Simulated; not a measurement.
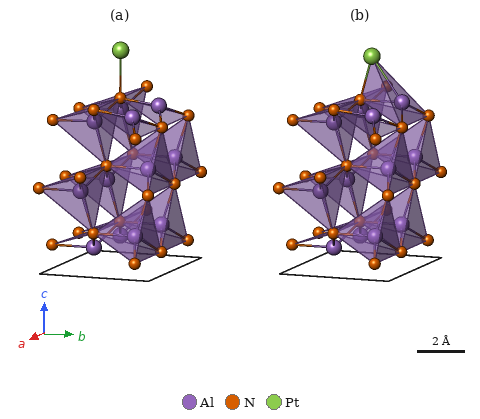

The structure of a slab of composition Al12PtN12 (cut from the P6_3mc phase) before (left) and after (right) a constrained relaxation, at one scale.

The picture is a polyhedral view of the cell of the calculation, outlined in the plane, without the vacuum (origin shifted), seen slightly off an axis.

Case: Pt put near a top N site. The slab is the (1 0 0) face of AlN with Pt on it. 12 atoms are held fixed.

Level of theory: DFT PBE+D3(BJ), scalar-relativistic, plane waves, PAW.

Input
```yaml
crystal:
  lattice:
    - [6.2188310357, 0.0, 0.0]
    - [0.0, 4.978784563, 0.0]
    - [0.0, 0.0, 25.2832766019]
  atoms:
    - { symbol: Al, position: [0.5, 0.9984424903, 0.3361906028] }
    - { symbol: Al, position: [0.0, 0.9984424903, 0.3361906028] }
    - { symbol: "N", position: [0.5, 0.6165575097, 0.3361906028] }
    - { symbol: "N", position: [0.0, 0.6165575097, 0.3361906028] }
    - { symbol: Al, position: [0.75, 0.4984424903, 0.3716927632] }
    - { symbol: Al, position: [0.25, 0.4984424903, 0.3716927632] }
    - { symbol: "N", position: [0.75, 0.1165575097, 0.3716927632] }
    - { symbol: "N", position: [0.25, 0.1165575097, 0.3716927632] }
    - { symbol: Al, position: [0.75, 0.9984424903, 0.4426970842] }
    - { symbol: Al, position: [0.25, 0.9984424903, 0.4426970842] }
    - { symbol: "N", position: [0.75, 0.6165575097, 0.4426970842] }
    - { symbol: "N", position: [0.25, 0.6165575097, 0.4426970842] }
    - { symbol: Al, position: [0.0, 0.4965493862, 0.4763028425] }
    - { symbol: Al, position: [0.5, 0.4965493862, 0.4763028425] }
    - { symbol: "N", position: [0.0, 0.1161930146, 0.4771841546] }
    - { symbol: "N", position: [0.5, 0.1161930146, 0.4771841546] }
    - { symbol: Al, position: [0.0, 1.0043842875, 0.5518683901] }
    - { symbol: Al, position: [0.5, 1.0043842875, 0.5518683901] }
    - { symbol: "N", position: [0.0, 0.6226538875, 0.5492813055] }
    - { symbol: "N", position: [0.5, 0.6226538875, 0.5492813055] }
    - { symbol: Al, position: [0.25, 0.4727202247, 0.5743980592] }
    - { symbol: Al, position: [0.75, 0.4727202247, 0.5743980592] }
    - { symbol: "N", position: [0.25, 0.1199057921, 0.5828700194] }
    - { symbol: "N", position: [0.75, 0.1199057921, 0.5828700194] }
    - { symbol: Pt, position: [0.7596481155, 0.1269356202, 0.6651378375], spin: 2.0 }
basis:
  ecutwfc: 420
kpoints:
  mp_grid: { grid: [5, 6, 1] }
hamiltonian:
  xc: pbe
  dispersion: d3bj
scf:
  occupations: { method: gaussian, width: 0.05 }
output:
  forces: true
  eigenvalues: true
  populations: true
magnetization:
  spin_polarized: true
relax:
  adjacent_minimum: "off"
  f_tol: 0.02
  max_steps: 70
  constraints: [{ sites: [0, 1, 2, 3, 4, 5, 6, 7, 8, 9, 10, 11] }]
efield:
  axis: 3
  dipole_correction: true
  ramp_width: 0.04
```

Run as
```bash
dft run input.yaml --threads 4 --pin off --max-ram 10240MiB --backend cpu --events-out ev --progress --plain --runs-dir out
```

Summarise the run.

Answer. The largest move is that of Pt25, 0.55 Å at 64° to the normal (−c side). Largest moves by element: Pt 0.55 Å, Al 0.21 Å, N 0.08 Å. The cell stays as it was. Some distances before and after: Al22–Pt25 2.869 → 2.343 Å, Al22–N24 1.770 → 1.903 Å, N24–Pt25 2.081 → 1.990 Å, N15–Al17 1.969 → 1.935 Å. Bond angles that change, for instance: Al22–N24–Pt25 96.0° → 74.0°, N19–Al22–N24 116.4° → 108.9°, Al14–N20–Al22 101.3° → 107.1°. Over 6 geometry steps the energy falls by 0.915 eV per cell of the calculation. Largest force component left free by the constraints: 2.3 eV/Å at the start, 0.0075 eV/Å at the end. The program noted that the starting moments weren't kept.

Limits of the set-up: the periodic images lie only 5.0 Å apart, so the values are limited by the cell's size.

Time and hardware: the PBE+D3(BJ) relaxation behind this (25 atoms in its input) took 15 min of wall time on 4 threads of Arm Neoverse V1, with a peak memory of 2.7 GiB. The host was shared with other jobs. The program was a development build.
